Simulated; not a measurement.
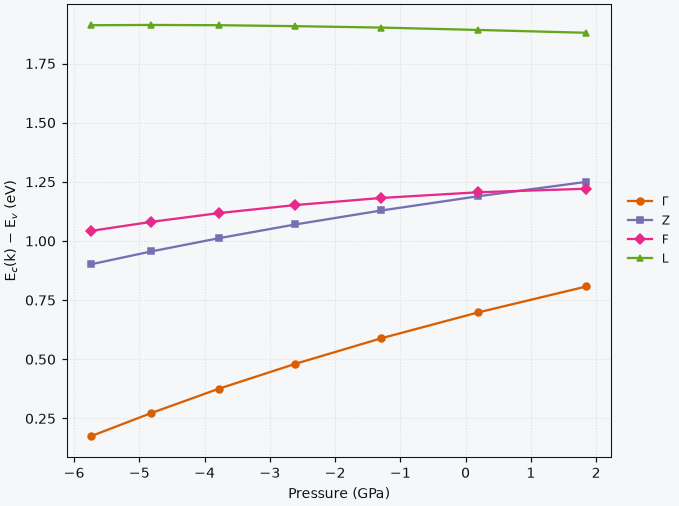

Lowest conduction level at each named k point, counted from the valence-band top at Γ. In reduced coordinates of the cell that was run, Z is (0.5, 0.5, 0.5), F is (0.5, 0.5, 0) and L is (0.5, 0, 0).

System: InGaP₂, space group R3m, 4 atoms in the primitive cell. The cell is scaled at fixed shape and fractional positions. At 23.62 Å³/atom, a = 4.055 Å, c = 19.903 Å (hexagonal axes). PBEsol, all-electron LAPW, no spin polarisation, no spin-orbit coupling, 8×8×8 k mesh, Fermi-Dirac smearing of 0.05 eV.

How does each level move from −5.7 GPa to 1.9 GPa?

Γ rises by 0.63 eV, Z rises by 0.35 eV, F rises by 0.18 eV and L falls by 0.03 eV.

What are the pressure coefficients?

Straight lines through the points have slopes of +83 at Γ, +46 at Z, +23 at F and −4 at L (meV per GPa). The points bend away from straight lines by up to 0.03 eV, so these are means over the range.

Which of these conduction levels is lowest, and does that change?

The lowest is the one at Γ, over the whole range, so among these points the gap stays direct.

The values:
```
pressure  Γ (eV)  Z (eV)  F (eV)  L (eV)  volume (Å³/atom)
−5.7 GPa    0.18    0.90    1.04    1.91             25.03
−4.8 GPa    0.27    0.96    1.08    1.91             24.56
−3.8 GPa    0.38    1.01    1.12    1.91             24.09
−2.6 GPa    0.48    1.07    1.15    1.91             23.62
−1.3 GPa    0.59    1.13    1.18    1.90             23.14
 0.2 GPa    0.70    1.19    1.21    1.89             22.67
 1.9 GPa    0.81    1.25    1.22    1.88             22.20
```

Spin-orbit coupling is left out, which matters for In. LDA, GGA and most meta-GGA functionals understate gaps. The cell comes from a database of computed structures, and whether it is the stable form of this composition wasn't checked.

Run times: 7 timed runs behind this (PBEsol single point; inputs of 4 atoms) needed 45 to 48 s of wall time each (median 46 s), on 2 threads of Arm Neoverse V2. Launch command: `dft run input.yaml --threads 2 --pin off --max-ram 8192MiB --backend cpu --events-out ev --progress --plain --runs-dir out`. The hosts were shared, so the times are rough. The program was a development build.
